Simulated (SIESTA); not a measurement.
System: HfC, space group Fm-3m (No. 225).

Starting cell:
```xyz
2
Lattice="0.0000 2.3135 2.3135 2.3135 0.0000 2.3135 2.3135 2.3135 0.0000" Properties=species:S:1:pos:R:3 pbc="T T T"
Hf    2.3135    2.3135    2.3135
C     0.0000    0.0000    0.0000
```

Method: DFT in numerical atomic orbitals with pseudopotentials, no spin polarisation; elastic constants in Voigt order on the axes of the given cell (SIESTA 5.4.2). Level: PBEsol.

k mesh 8×8×8; occupations Fermi–Dirac; smearing width 0.05 eV; potentials PseudoDojo 0.4 standard, converted to PSML, two zetas on semicore shells; program settings basis DZP, mesh cutoff 800 Ry.

Predict the sound velocities against the direction of travel in the xy, xz and yz planes, from the elastic constants and the density.

Along x the longitudinal wave runs at 6.45 km/s and the transverse ones at 3.76 and 3.76 km/s, the same along y and z; along x + y they run at 6.29, 4.02 and 3.76 km/s (density 12.8 g/cm³). Over all directions E runs from 439 to 488 GPa, a ratio of 1.11, so the solid is nearly isotropic. E is 488 GPa along x, y and z alike, and 439 GPa along the body diagonal x + y + z. The Hill averages are K = 257 GPa and G = 190 GPa; K/G = 1.35.

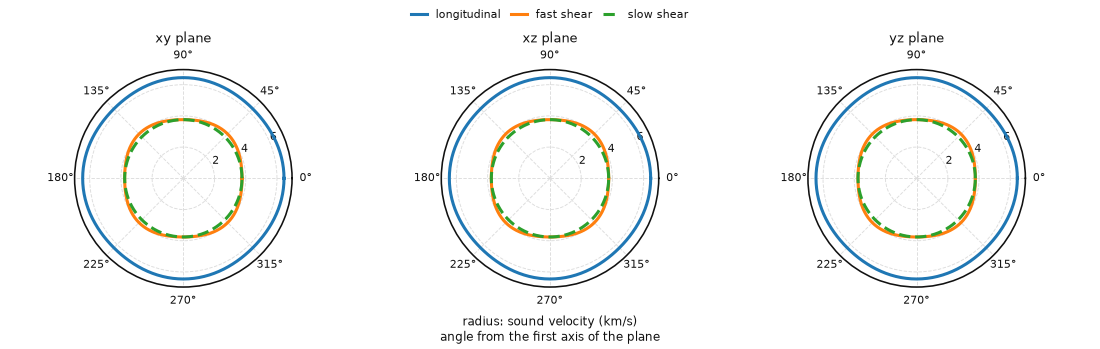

Caveats: mulliken charges of long orbitals; short basis over semicore shells.

The PBEsol elastic-constant run behind this (2 atoms in its input) took 21 min on one thread of Intel Xeon Platinum 8259CL (Skylake/Cascade Lake). The host was shared, so the time is rough.
